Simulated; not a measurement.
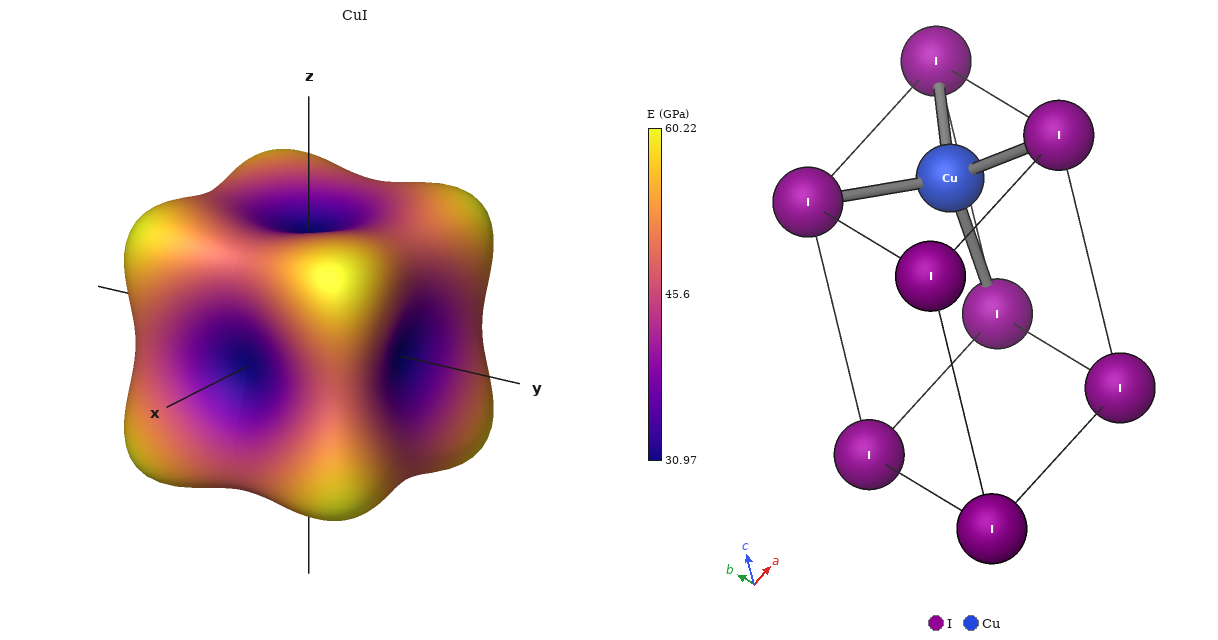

The figure shows the Young's modulus as a surface whose radius and colour give its value in each direction for CuI, space group F-43m (No. 216). The cell is drawn beside the plot.

Starting cell:
```yaml
crystal:
  lattice:
    - [0.00000, 3.03150, 3.03150]
    - [3.03150, 0.00000, 3.03150]
    - [3.03150, 3.03150, 0.00000]
  atoms:
    - { symbol: I, position: [0.00000, 0.00000, 0.00000] }
    - { symbol: Cu, position: [0.75000, 0.75000, 0.75000] }
```

Method: all-electron LAPW DFT, no spin polarisation; elastic constants in Voigt order on the axes of the given cell. Level: LDA.

- k mesh: 6×6×6
- occupations: Fermi–Dirac
- smearing width: 0.05 eV
- potentials: all electron LAPW, scalar relativistic
- wave cutoff: 305.3 eV
- density cutoff: 1221 eV
- program settings: basis error eV/atom 0.001

Question: Between which limits does E lie over all directions?

Answer: Over all directions E runs from 31 to 60 GPa, a ratio of 1.94.

Question: What is E along the Cartesian axes and along their diagonal?

Answer: E is 31 GPa along x, y and z alike, and 60 GPa along the body diagonal x + y + z.

Keep in mind: cell stressed by over 3 GPa.

The computed values:

Stiffness matrix C (GPa), Voigt order:
|  | xx | yy | zz | yz | xz | xy |
| --- | --- | --- | --- | --- | --- | --- |
| xx | 47.8 | 24.7 | 24.7 | 0.0 | 0.0 | 0.0 |
| yy | 24.7 | 47.8 | 24.7 | 0.0 | 0.0 | 0.0 |
| zz | 24.7 | 24.7 | 47.8 | 0.0 | 0.0 | 0.0 |
| yz | 0.0 | 0.0 | 0.0 | 25.3 | 0.0 | 0.0 |
| xz | 0.0 | 0.0 | 0.0 | 0.0 | 25.3 | 0.0 |
| xy | 0.0 | 0.0 | 0.0 | 0.0 | 0.0 | 25.3 |

Timing: the LDA elastic-constant run behind this (2 atoms in its input) took 3.3 min of wall time on one thread of Arm Neoverse V1, with a peak memory of 0.38 GiB. Launch command: `dft run input.yaml --threads 1 --pin off --max-ram 3072MiB --backend cpu --events-out ev --progress --plain --runs-dir out`. The host was shared, and the program was a development build.
